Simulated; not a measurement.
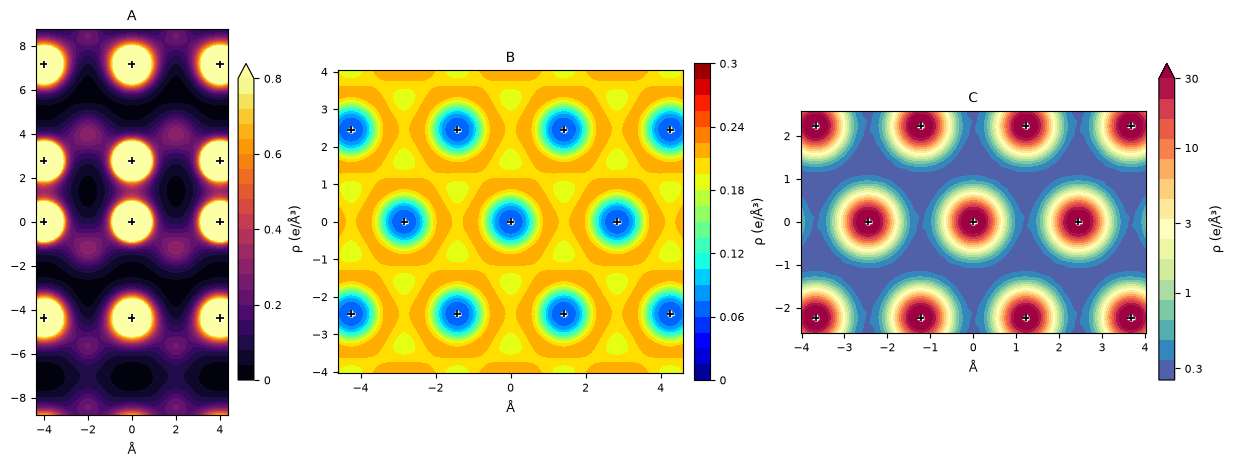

The valence charge density (pseudo) of 3 systems, each on a plane through atoms (crosses mark nuclei in the plane).

All numbers below come from DFT PBEsol, scalar-relativistic, plane waves, PAW.

System 1: Ni, the (101̄) plane of the conventional cell. Space group I4/mmm; changed on purpose from its base cell (strain +0.000 along x and y, +0.080 along z, atoms carried along); computed pressure about −14 GPa in this cell; spin-polarised.

System 2: InSe, the (100) plane of the conventional cell. Space group P-6m2; a cell that goes back to a database of computed crystals (as listed there, or changed since), not necessarily the ambient phase.

```xyz
8
Lattice="4.0082 0.0000 0.0000 -2.0041 3.4712 0.0000 0.0000 0.0000 16.8669" Properties=species:S:1:pos:R:3 pbc="T T T"
In    0.0000    0.0000    9.8218
In    0.0000    0.0000    7.0451
In    0.0000    2.3142   15.4788
In    0.0000    2.3142    1.3881
Se    2.0041    1.1571   14.2009
Se    2.0041    1.1571    2.6660
Se    0.0000    2.3142   11.0993
Se    0.0000    2.3142    5.7676
```

System 3: Al, the (001) plane of the calculation cell. Space group P6₃/mmc; a cell that goes back to a database of computed crystals (as listed there, or changed since), not necessarily the ambient phase.

```
Al
1.0
    -2.83628    0.00000    0.00000
    -1.41814   -2.45629    0.00000
     0.00000    0.00000   18.64430
Al
8
Cartesian
  0.0000 0.0000 9.3221
  0.0000 0.0000 0.0000
  -1.4181 -0.8188 2.3305
  -1.4181 -0.8188 11.6527
  0.0000 0.0000 4.6611
  0.0000 0.0000 13.9832
  -2.8363 -1.6375 6.9916
  -2.8363 -1.6375 16.3138
```

Question: Which map belongs to which system?

Answer: Panel A is system 2, InSe: the plane holds In and Se. In–In (2.78 Å): the density is about 0.34 e/Å³ at the midpoint. Panel B is system 3, Al: the plane holds Al. Al–Al (2.84 Å): ρ is about 0.21 e/Å³ halfway. Panel C is system 1, Ni: the plane holds Ni. Ni–Ni (2.45 Å): the density is about 0.34 e/Å³ at the midpoint.

Wall-clock times: PBEsol single point (2 runs), 2.3 to 14 s each on 2 threads of AMD EPYC 9R45 (Zen 5); PBEsol cell relaxation (8 atoms), 27 s on 4 threads of Intel Xeon Platinum 8259CL (Skylake/Cascade Lake). Launch command of the longest: `dft run input.yaml --threads 4 --pin off --max-ram 10240MiB --backend cpu --events-out ev --progress --plain --runs-dir out`. The times give a sense of scale, and aren't a controlled comparison. The hosts were shared with other jobs. The program was a development build.
